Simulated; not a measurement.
## Run report: ScAs, single-point calculation

System: ScAs (2 atoms in the cell).
Method: DFT, LDA, plane waves, PAW, Ueff = 8 eV on Sc d, no spin polarisation.

The structure derives from an entry of the Crystallography Open Database.

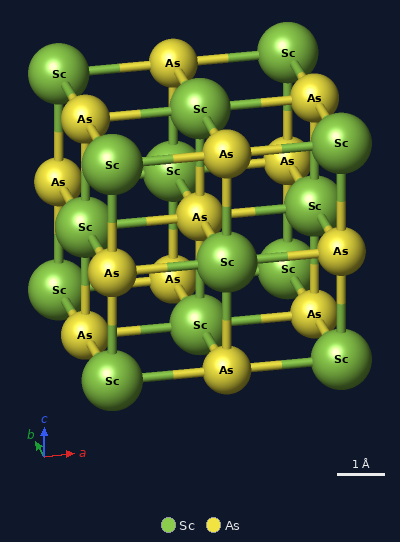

*The structure (ball-and-stick view of the cell 4 times as large as that of the calculation, set on its symmetry axes, seen at an oblique angle).*

The input
```yaml
crystal:
  lattice:
    - [0.0, 2.536387487, 2.536387487]
    - [2.536387487, 0.0, 2.536387487]
    - [2.536387487, 2.536387487, 0.0]
  atoms:
    - { symbol: Sc, position: [0.0, 0.0, 0.0] }
    - { symbol: As, position: [0.5, 0.5, 0.5] }
basis:
  ecutwfc: "22.0 Ry"
kpoints:
  mp_grid: { grid: [14, 14, 14] }
hamiltonian:
  xc: lda
  hubbard: { sites: [{ species: Sc, l: d, u_eff: 8.0 }], double_counting: fll }
scf:
  occupations: { method: fermi_dirac, width: 0.15 }
  convergence: { dr2_threshold: 1.0e-05 }
output:
  forces: true
  eigenvalues: true
  stress: true
```

Launch command:
```bash
dft run input.yaml --threads 1 --pin off --max-ram 1228MiB --backend cpu --events-out ev --progress --plain --runs-dir out
```

Output
```
Warning: basis.ecutwfc = 299.325248705868 eV is below the records' recommended 420 eV, and the density's cutoff is lower with it unless basis.ecutrho_ratio is high enough to keep the records' density cutoff: compare with a run at a higher cutoff
Warning: scf.convergence.dr2_threshold = 1e-5 eV is looser than this run's default, which is 1e-7 eV or tighter. The error in the forces grows as the threshold's square root, so leave the key out unless less accurate forces are enough
Warning: output.stress: scf.convergence.dr2_threshold = 1e-5 eV is looser than the 2e-10 eV advised for a printed stress (1e-10 eV for each atom of the cell: 2). What an SCF threshold leaves in a stress goes as its square root, and in the free energy as the threshold itself, and one threshold admits the most on a small cell: of the crystals measured, under no hybrid functional and no lock of the moments, on runs that ended without the residual-converged pass, on stresses that held no estimate of that error, the worst erred by over 100 MPa in a component at 1e-7 eV an atom and by under 5 at 1e-10. Set scf.convergence.dr2_threshold to 2e-10 eV or tighter. The threshold is an SCF's pass mark: one that does not reach it within its budget of iterations ends unconverged, or closes short of it on a stop that the run arms, and scf.convergence.dr2_threshold's page says what that costs each kind of run
Sc: projections on atomic orbitals take those of the free atom [Ne] 3s2 3p6 3d1 4s2, of charge +0.00 (hamiltonian.pseudopotentials.projection_atoms); the dataset's partial waves leave at most 3.7e-7 of an orbital's norm unspanned inside its sphere
As: projections on atomic orbitals take those of the free atom [Ar] 3d10 4s2 4p3, of charge +0.00 (hamiltonian.pseudopotentials.projection_atoms); the dataset's partial waves leave at most 1.7e-6 of an orbital's norm unspanned inside its sphere
band count auto-derived: 18 (N_el = 26.0; filled up to band 13; 17 by the electrons, moments and atoms)
Engine: dft, aarch64-unknown-linux-gnu
Pseudopotentials: kind: paw
Pseudopotential: Sc, paw, valence charge 11, recommended cutoff 420 eV (normal), Sc.paw
Pseudopotential: As, paw, valence charge 15, recommended cutoff 420 eV (normal), As.paw
Functional definition: SPW92
  exchange = slater_x
  correlation = pw_c
Crystal: 2 atoms, lattice volume = 32.634 Å³
Basis set: ecut = 299.325248705868 eV, 387 PW (Γ)
Bands: 18, of which v1, the nominal top of the filled ones, is band 13 counted from 1 (12 counted from 0)
Symmetry: 48 space group operations
Space group: Fm-3m (ITA 225), of the structure as read, at distance tolerance 3.2e-5 Å
k-points: 104 of 2744
Non-local potential: Sc, projectors of the file, l = 0: 3, l = 1: 2, l = 2: 3, l = 3: 1
Non-local potential: As, projectors of the file, l = 0: 2, l = 1: 2, l = 2: 3, l = 3: 1
PAW form: soft (Blöchl's): semilocal exchange-correlation on the pseudo side does not see the compensation charge
PAW frozen core: Sc, regenerated for the run's functional, and the local potential with it (the file was generated under x = pbe(κ = 0.804, μ = 0.2195149727645171), c = pbe(β = 0.06672455060314922))
PAW frozen core: As, regenerated for the run's functional, and the local potential with it (the file was generated under x = pbe(κ = 0.804, μ = 0.2195149727645171), c = pbe(β = 0.06672455060314922))
PAW one-centre angular grid: Sc, 590 points (default); XC on 64 Gauss nodes
PAW one-centre angular grid: As, 590 points (default); XC on 64 Gauss nodes
Initial density: superposition of atomic densities (chi_scale 0.1, normalization cell, long waves kept (reshape's long-wave potential 0.00 eV rms))
Initial wavefunctions: pseudopotential atomic-orbital guess
Functional: x = slater, c = lda
SCF iter   1: F=—  HF=-6859.235302 eV  |F-HF|=—  |Δ(HF+E_count)|=         —  Δρ=5.62e-2  dr2=1.10e0  ethr=3.10e-3  ⟨swp⟩=4.7  Hψ=7588  notcnv=0
preconditioner: auto → Kerker (q_TF=auto, 2.627 Å⁻¹)  [metal: Δε(μ)=0.289 eV  Ē_g=9.707 eV  σ=0.150 eV  W_gap=0.40  n_scr=14 (ndim 8)  ℏωp=18.4 eV  f_vac=0.000  D(μ)=0.05/eV (n_scr^D=0)]
SCF iter   2: F=—  HF=-6859.144914 eV  |F-HF|=—  |Δ(HF+E_count)|=   9.04e-2  Δρ=3.11e-2  dr2=2.79e-1  ethr=3.10e-3  ⟨swp⟩=2.0  Hψ=3205  notcnv=0
SCF iter   3: F=—  HF=-6859.281804 eV  |F-HF|=—  |Δ(HF+E_count)|=   1.37e-1  Δρ=1.04e-2  dr2=3.28e-2  ethr=1.07e-3  ⟨swp⟩=2.7  Hψ=3315  notcnv=0
SCF iter   4: F=—  HF=-6859.292154 eV  |F-HF|=—  |Δ(HF+E_count)|=   1.03e-2  Δρ=4.09e-3  dr2=6.39e-3  ethr=1.26e-4  ⟨swp⟩=2.0  Hψ=4111  notcnv=0
SCF iter   5: F=—  HF=-6859.286579 eV  |F-HF|=—  |Δ(HF+E_count)|=   5.58e-3  Δρ=1.86e-3  dr2=9.40e-4  ethr=2.46e-5  ⟨swp⟩=2.0  Hψ=3189  notcnv=0
SCF iter   6: F=—  HF=-6859.286674 eV  |F-HF|=—  |Δ(HF+E_count)|=   9.50e-5  Δρ=6.55e-4  dr2=1.50e-4  ethr=3.62e-6  ⟨swp⟩=3.0  Hψ=3376  notcnv=0
SCF iter   7: F=-6859.286646 eV  HF=-6859.286647 eV  |F-HF|=1.64e-6  |Δ(HF+E_count)|=   2.64e-5  Δρ=1.13e-4  dr2=5.24e-6  ethr=3.85e-8  ⟨swp⟩=3.9  Hψ=8058  notcnv=0
SCF 1 converged in 7 iterations: F = -6859.286646 eV  dr2 = 5.24e-6
  greatest PAW one-centre occupation: 0.999 electrons in one spin orbital (limit 2), on the As atom at site 1 (counted from 0), in its partial waves of l = 2
SCF converged after 7 iterations
Free energy (F): -6859.286646 eV
Harris-Foulkes:  -6859.286647 eV  (|F-HF|=1.64e-6)
Internal energy: -6859.280520 eV  (E = F + TS)
E sigma→0 (E₀):  -6859.283583 eV
Entropy (-TS):   -0.006125 eV (-3.063 meV/atom)
Fermi energy:    15.858033 eV
--- Per-component energies (eV) ---
  E_band       = -271.564415
  E_kinetic    = 377.568263
  E_local      = -2133.302091  (includes V_loc(G=0)·N_el)
  E_nonlocal   = -581.399253
  E_hartree    = 1084.649681
  E_xc         = -189.209465
  E_vxc        = -217.338643  (∫ρ·V_xc dr)
  E_hubbard    = 5.104038  (on-site DFT+U / exact-exchange correction)
  E_vhub       = 3.593546  (the Hubbard potential's part of the band-sum identity)
  E_paw        = -2663.138229  (= ΣΔE_a)
  E_vpaw       = 110.102981  (= ΣTr[D̂ρ^β])
  E_aug_tail   = 0.000206  (compensation charges beyond the density's cutoff)
  E_ewald      = -2761.933825
  E_core_change = 2.380153  (= ΣΔE_core)
  E_smearing   = -0.006125  (= −TS)
  E_closure    = -0.000000  (closes the sum)
  Σ components = -6859.286646   (vs F -6859.286646, Δ=0.00e0)
--- Forces (eV/Å), atoms counted from 1 ---
  atom   1  Sc    -0.00000000     0.00000000     0.00000000
  atom   2  As     0.00000000    -0.00000000     0.00000000
  max |Σ_I F_I| component: 2.63e-31 eV/Å
--- Stress (GPa, compression-positive) ---
       42.061403      -0.000000       0.000000
       -0.000000      42.061403       0.000000
       -0.000000      -0.000000      42.061403
  P = ⅓ Tr σ = 42.0614 GPa (420.614 kbar)
--- Band table (eV; the first three rows and the last of 104) ---
  k-point 0: bands = ["-35.4117", "-19.6606", "-19.6606", "-19.6297", "-19.6297", "-19.6297", "-14.2422", "-14.2422", "-14.2422", "1.9078", "16.1599", "16.1599", "16.1599", "16.8026", "16.8026", "17.7454", "17.7454", "17.7454"]
  k-point 1: bands = ["-35.4105", "-19.6593", "-19.6593", "-19.6296", "-19.6296", "-19.6295", "-14.2526", "-14.2407", "-14.2407", "1.9963", "15.4897", "15.5252", "15.5252", "17.3871", "17.3871", "17.9647", "17.9647", "17.9886"]
  k-point 2: bands = ["-35.4065", "-19.6614", "-19.6614", "-19.6285", "-19.6285", "-19.6280", "-14.2840", "-14.2391", "-14.2391", "2.2519", "14.2182", "14.7368", "14.7368", "17.7802", "17.7802", "18.2261", "18.7985", "18.7985"]
  k-point 103: bands = ["-35.3810", "-19.6694", "-19.6570", "-19.6307", "-19.6294", "-19.6258", "-14.3800", "-14.3562", "-14.3036", "4.7275", "11.1342", "11.7590", "12.0193", "18.2923", "18.5265", "19.0575", "19.3708", "20.2236"]
Occupation matrices written to [file]
```

Results in brief

```csv
quantity,value
outcome,converged
space group (tolerance 0.01 Å),Fm-3m (225)
electrons treated,26
free energy,−6859.2866 eV
Fermi energy,15.858 eV
gap on the k-point mesh,none (metallic)
pressure,42.06 GPa
largest force (length of the vector),under 0.001 eV/Å
hardware,"1 thread of an Arm (aarch64) CPU, shared host"
wall time,11 s
peak memory,0.33 GiB
```

Remarks

Settings chosen away from the usual ones: basis.ecutwfc set to 22.0 Ry (from 420); scf.convergence.dr2_threshold set to 1e-05; hamiltonian.hubbard set to {"sites": [{"species": "Sc", "l": "d", "u_eff": 8.0}], "double_counting": "fll"}. These settings are looser than, or depart from, a standard set-up, so the numbers are not reference values for this system. Results for this metal are sensitive to the k-point mesh. The program warns: the cutoff is below the recommended one; the SCF threshold is loose for the printed forces; the SCF threshold is looser than advised for the printed stress.
